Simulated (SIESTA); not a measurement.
## TiAl: 7 runs along one coordinate

System: TiAl (2 atoms in the cell).
Method: Kohn-Sham DFT of a periodic cell, PBEsol, PseudoDojo 0.4 standard, converted to PSML, no spin polarisation (SIESTA 5.4.2).

The 7 runs differ only in the geometry, by an even scaling of the cell at fixed fractional positions. The structure derives from an entry of the Crystallography Open Database.

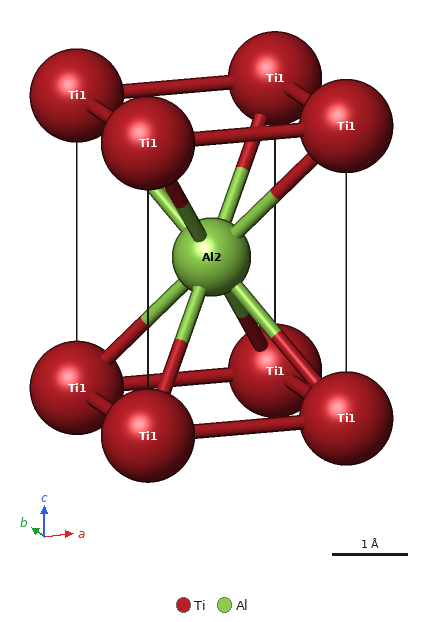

Figure 1. The structure of run 4 (ball-and-stick view of the cell of the calculation, seen slightly off an axis; atoms are numbered from 1 in the order of the input). An atom can appear more than once, as a periodic image.

## Input of run 4
```
SystemName                      TiAl
SystemLabel                     TiAl
NumberOfSpecies                 2
NumberOfAtoms                   2
%block ChemicalSpeciesLabel
  1  22 Ti
  2  13 Al
%endblock ChemicalSpeciesLabel

LatticeConstant                 1.0 Ang
%block LatticeVectors
     2.8373000000     0.0000000000     0.0000000000
     0.0000000000     2.8373000000     0.0000000000
     0.0000000000     0.0000000000     4.0591000000
%endblock LatticeVectors
AtomicCoordinatesFormat         Fractional
%block AtomicCoordinatesAndAtomicSpecies
     0.0000000000     0.0000000000     0.0000000000  1  Ti
     0.5000000000     0.5000000000     0.5000000000  2  Al
%endblock AtomicCoordinatesAndAtomicSpecies

%block kgrid.MonkhorstPack
    9   0   0  0.0
    0   9   0  0.0
    0   0   7  0.0
%endblock kgrid.MonkhorstPack
XC.Functional                   GGA
XC.Authors                      PBEsol
PAO.BasisSize                   DZP
PAO.EnergyShift                 0.003 Ry
Mesh.Cutoff                     800 Ry
OccupationFunction              FD
ElectronicTemperature           0.05 eV
MaxSCFIterations                120
SCF.MustConverge                false
SCF.Mixer.Method                Pulay
SCF.Mixer.Weight                0.25
SCF.Mixer.History               8
SCF.DM.Tolerance                5.0e-05
SCF.H.Tolerance                 1.0e-03 eV
WriteForces                     true
Charge.Mulliken                 end
Charge.Hirshfeld                end
Charge.Voronoi                  end
SaveRho                         true
SaveElectrostaticPotential      true
%block PAO.Basis
  Ti 5
  n=3 0 2
    3.151 0.000
  n=4 0 2
    8.703 0.000
  n=3 1 2
    3.568 0.000
  n=4 1 1
    8.703
  n=3 2 2
    6.267 0.000
%endblock PAO.Basis
```

Command:
```bash
siesta TiAl.fdf > TiAl.out 2>&1
```

Run 3 has the same physical settings and fractional positions; its lattice vectors (Å) are:
```
   2.818257    0.000000    0.000000
   0.000000    2.818257    0.000000
   0.000000    0.000000    4.031857
```

## Results, with one run withheld

| run | volume per atom (Å³) | free energy per atom, from the lowest run given (meV) | pressure (GPa) |
| --- | --- | --- | --- |
| 1 | 15.358 | 5.68 | 4.21 |
| 2 | 15.685 | 0.00 | 1.40 |
| 3 | 16.012 | ? | ? |
| 4 | 16.338 | 4.78 | −3.53 |
| 5 | 16.665 | 14.13 | −5.55 |
| 6 | 16.992 | 27.44 | −7.49 |
| 7 | 17.319 | 44.52 | −9.21 |

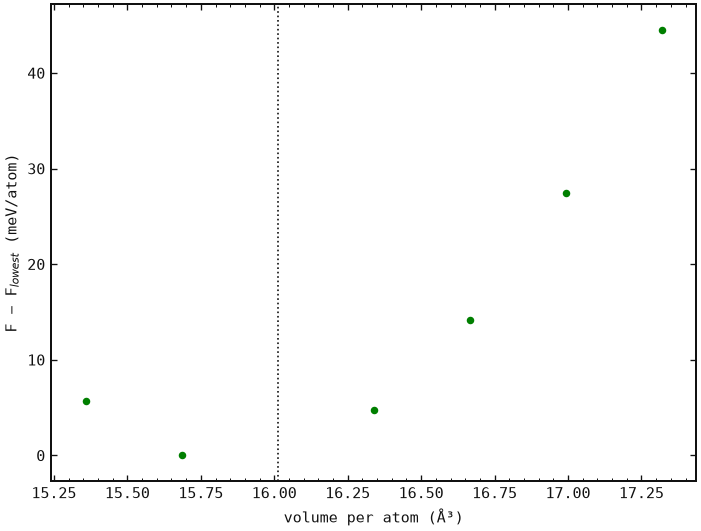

Figure 2. Free energy per atom of the runs given; the dotted line marks run 3.

Fit the runs given and predict run 3.

A cubic polynomial in V^(−2/3) (the Birch–Murnaghan form), fitted to the 6 runs given, misses them by at most 0.05 meV per atom. With x = V^(−2/3) − 0.15512 Å⁻², it reads F = 5.4428 − 3673.8 x + 5.4944e+05 x² + 2.2858e+05 x³ (meV per atom). At run 3 it gives −0.09 meV per atom, and the run itself gives −0.10. The slope of the fit gives a pressure −dF/dV of −1.21 GPa there, and the run prints −1.23 GPa. The fit has its minimum at 15.854 Å³ per atom, where V d²F/dV² gives 124 GPa. Cell shape and fractional positions are held, so this is the stiffness under even scaling; the relaxed bulk modulus wasn't computed.

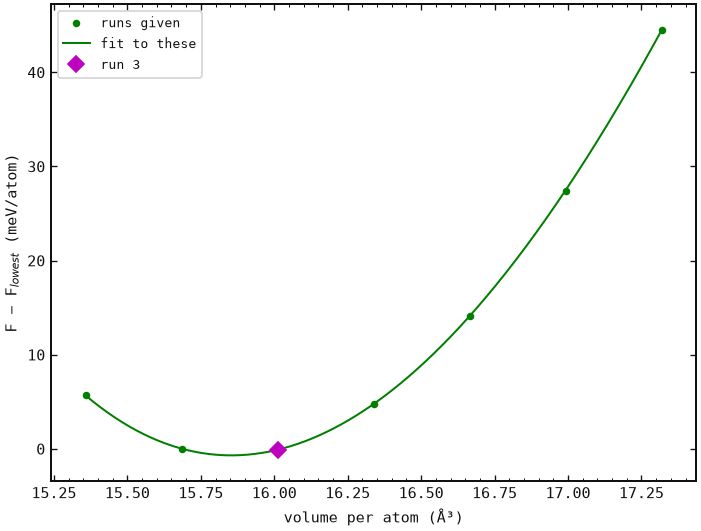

Figure 3. The fit and the withheld run.

## Some lines of the output (run 3)
```
[...]
outcell: Cell volume (Ang**3)        :     32.0233
stepf: Fermi-Dirac step function
siesta: Etot    =     -1676.621630
siesta: FreeEng =     -1676.636964
        iscf     Eharris(eV)        E_KS(eV)     FreeEng(eV)     dDmax    Ef(eV) dHmax(eV)
siesta: E_KS(eV) =            -1677.3415
siesta: E_KS - E_eggbox =     -1677.3415
siesta: Etot    =     -1677.341486
siesta: FreeEng =     -1677.358102
siesta:         Fermi =      -7.081539
siesta: Cell volume =         32.023319 Ang**3
    Orbital volume contribution        =           3.331141 eV
```

Notes: Points of doubt noted for this run: mulliken charges of long orbitals. With a small basis of atomic orbitals these values can differ much from converged plane-wave results.

Run times: 7 timed runs behind this (PBEsol single point; inputs of 2 atoms) needed 94 s to 1.8 min of wall time each (median 1.7 min), on one thread of Arm Neoverse V2. The hosts were shared with other jobs, which can slow a run.
